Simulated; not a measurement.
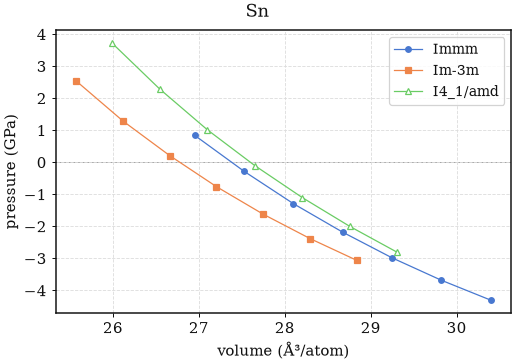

Pressure against volume, with one curve for each structure, for Sn.

Settings that differ: Immm: k mesh 11×11×11; Im-3m: k mesh 10×10×10; I4_1/amd: k mesh 9×9×9.

The fitted equilibrium volumes, smallest first, are Im-3m 26.772, Immm 27.376, I4_1/amd 27.598 Å³/atom. The fitted bulk moduli, smallest first, are Im-3m 49.3, Immm 52.4, I4_1/amd 53.7 GPa. For Immm, the pressure falls from 0.84 GPa at volume 26.95 Å³/atom to −4.30 GPa at 30.39 Å³/atom, and changes sign near 27.38 Å³/atom. For Im-3m, the pressure falls from 2.54 GPa at volume 25.57 Å³/atom to −3.06 GPa at 28.84 Å³/atom, and changes sign near 26.78 Å³/atom. For I4_1/amd, the pressure falls from 3.72 GPa at volume 25.99 Å³/atom to −2.81 GPa at 29.31 Å³/atom, and changes sign near 27.60 Å³/atom.

Computed with an electronic-structure code: plane-wave DFT, no spin polarisation; energies at scaled volumes of the given cell, shape and fractions fixed, counted from the fit's minimum, third-order Birch-Murnaghan fit. Level: r2SCAN.

occupations Fermi–Dirac; smearing width 0.05 eV; potentials built-in PAW; wave cutoff 500 eV; density cutoff 2000 eV.

Keep in mind: the atomic fractions, and in a volume scan the shape, are frozen while scaling, which makes layered, chain and framework solids too stiff.

Timing: 3 timed runs behind this (r2SCAN equation of state) needed 59 to 77 s of wall time each, on 1 to 2 threads of various AMD EPYC and Intel Xeon processors. The hosts were shared, and the program was a development build.
